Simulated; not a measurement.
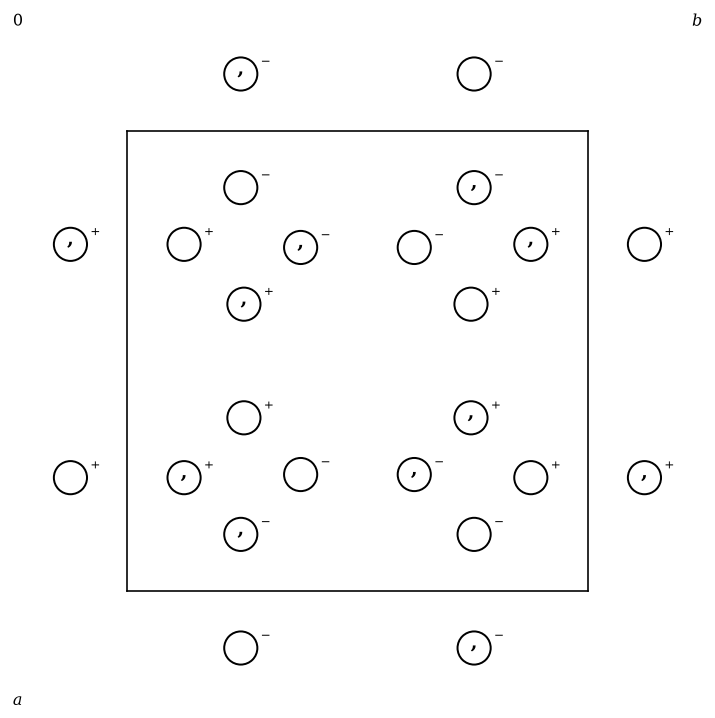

General positions of a space group, projected down c, computed from the operations of a computed or model structure of composition InBi.

A circle is a general position, a comma marks the mirror image, + and − with a fraction give the height (along the projection axis: ½+ is ½ plus the coordinate, − is its negative), and a split circle stands for two positions above each other.

Q: Which space group is it?

A: P4/nmm (No. 129, origin choice 1); primitive tetragonal, point group 4/mmm, 16 general positions a cell.

Q: Write the general positions (in any order).

A: x, y, z; −y+1/2, x+1/2, z; −x, −y, z; y+1/2, −x+1/2, z; x+1/2, −y+1/2, −z; −y, −x, −z; −x+1/2, y+1/2, −z; y, x, −z; −x+1/2, −y+1/2, −z; y, −x, −z; x+1/2, y+1/2, −z; −y, x, −z; −x, y, z; y+1/2, x+1/2, z; x, −y, z; −y+1/2, −x+1/2, z

Run time: a run of the r2SCAN single point behind this (4 atoms in its input) took 48 s of wall time on one thread of Arm Neoverse V2, with a peak memory of 0.8 GiB. The host was shared, so the time is rough. The program was a development build.
